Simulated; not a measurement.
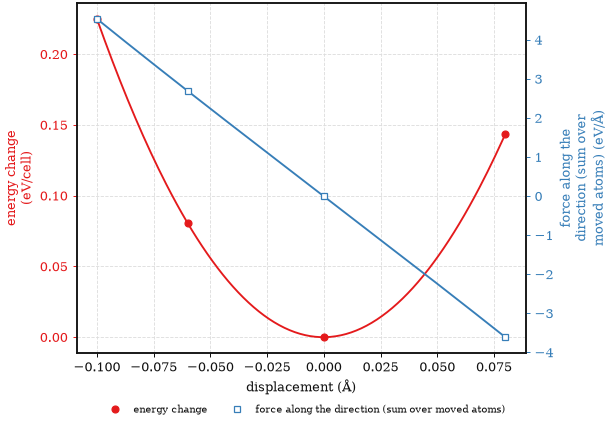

Calculation: one atom of a crystal moved along a line, all else fixed, by plane-wave density functional theory with PAW datasets, free energies less that of the undisturbed cell; scalar-relativistic. Level: LDA, no spin polarisation.

| setting | value |
| --- | --- |
| wave cutoff | 420 eV |
| k mesh | 12×12×10 |
| occupations | Gaussian |
| smearing width | 0.15 eV |
| k shift | (0, 0, 0) (mesh steps) |
| start | relaxed |
| moved atom | 5 |
| direction | (0.7071, −0.7071, 0) (Cartesian unit vector) |

The given structure:
```yaml
crystal:
  lattice:
    - [4.77496, 0.00000, 0.00000]
    - [-2.38748, 4.13523, 0.00000]
    - [0.00000, 0.00000, 4.13198]
  atoms:
    - { symbol: C, position: [0.66667, 0.33333, 0.18346] }
    - { symbol: C, position: [0.33333, 0.66667, 0.18346] }
    - { symbol: C, position: [0.66667, 0.33333, 0.81654] }
    - { symbol: C, position: [0.33333, 0.66667, 0.81654] }
    - { symbol: C, position: [0.50000, 0.50000, 0.33953] }
    - { symbol: C, position: [0.00000, 0.50000, 0.33953] }
    - { symbol: C, position: [0.50000, 0.00000, 0.33953] }
    - { symbol: C, position: [0.50000, 0.50000, 0.66047] }
    - { symbol: C, position: [0.50000, 0.00000, 0.66047] }
    - { symbol: C, position: [0.00000, 0.50000, 0.66047] }
```

Caption: Energy change and force along the direction (sum over moved atoms) against displacement for C, space group P6/mmm (No. 191).

The energy rises on both sides of the starting structure, which is therefore the lowest of these points. The energy change is 0.2250 eV/cell at displacement −0.10 Å and 0.1436 eV/cell at 0.08 Å; the lowest computed point is at displacement 0.00 Å (0.0000 eV/cell), and no other minimum shows among the points. The force along the direction (sum over moved atoms) falls from 4.54 eV/Å at displacement −0.10 Å to −3.61 eV/Å at 0.08 Å, and changes sign near 0.00 Å.

Cost: 4 of the runs behind this (LDA single point; inputs of 10 atoms) needed 11 to 79 s of wall time each, on 2 threads of Arm Neoverse V2 or virtual AMD Turin (Zen 5). Launch command: `dft run input.yaml --threads 2 --pin off --max-ram 5120MiB --backend cpu --events-out ev --progress --plain --runs-dir out`. The hosts were shared, so the times are rough. The program was a development build.
